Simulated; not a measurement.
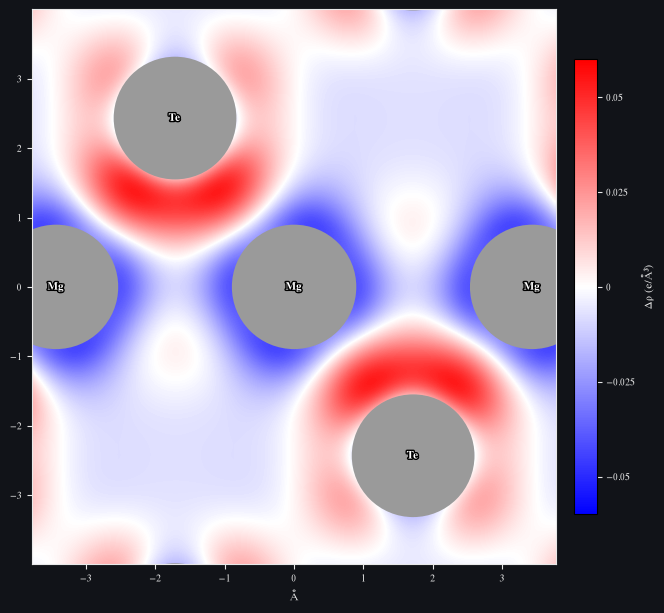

The picture shows: MgTe. Bonding charge density, ρ(crystal) − Σ ρ(neutral atoms): a map on the (110) plane of the conventional cell, with grey discs over the atomic cores. Cores are masked to 0.9 Å (Mg) and 0.9 Å (Te).

Space group P6_3/mmc. The cell comes from a database of computed structures, not from a measurement.

Computed with an electronic-structure code, DFT PBE, scalar-relativistic, plane waves, PAW.

Core electrons are frozen (PAW), so the fields are smoothed inside the atomic spheres.

```yaml
crystal:
  lattice:
    - [4.21429, 0.00000, 0.00000]
    - [-2.10715, 3.64969, 0.00000]
    - [0.00000, 0.00000, 6.86211]
  atoms:
    - { symbol: Mg, position: [0.00000, 0.00000, 0.50000] }
    - { symbol: Mg, position: [0.00000, 0.00000, 0.00000] }
    - { symbol: Te, position: [0.33333, 0.66667, 0.25000] }
    - { symbol: Te, position: [0.66667, 0.33333, 0.75000] }
```

Question: Where does charge go when the atoms form this crystal?

Answer: Mg–Te (2.98 Å): Δρ is +0.04 e/Å³ at the midpoint.
Mg–Mg (3.43 Å): Δρ is −0.010 e/Å³ at the midpoint.
Over the whole cell, outside the masked cores, the largest gain, 0.05 e/Å³, lies 1.2 Å from a tellurium nucleus and 1.7 Å from a magnesium one, and the largest loss lies at the edge of the masked core of Mg.
The rearranged charge, half the integral of |Δρ|, is about 0.19 e an atom.
Bader charges: Mg +1.58 and Te −1.58 e.

Question: Does the calculation give a gap?

Answer: It is gapped, with a Kohn–Sham gap of 0.85 eV on the k-point mesh.

Run time: 32 s on 1 thread of Arm Neoverse V1, with other jobs on the host, peak memory 0.41 GiB.
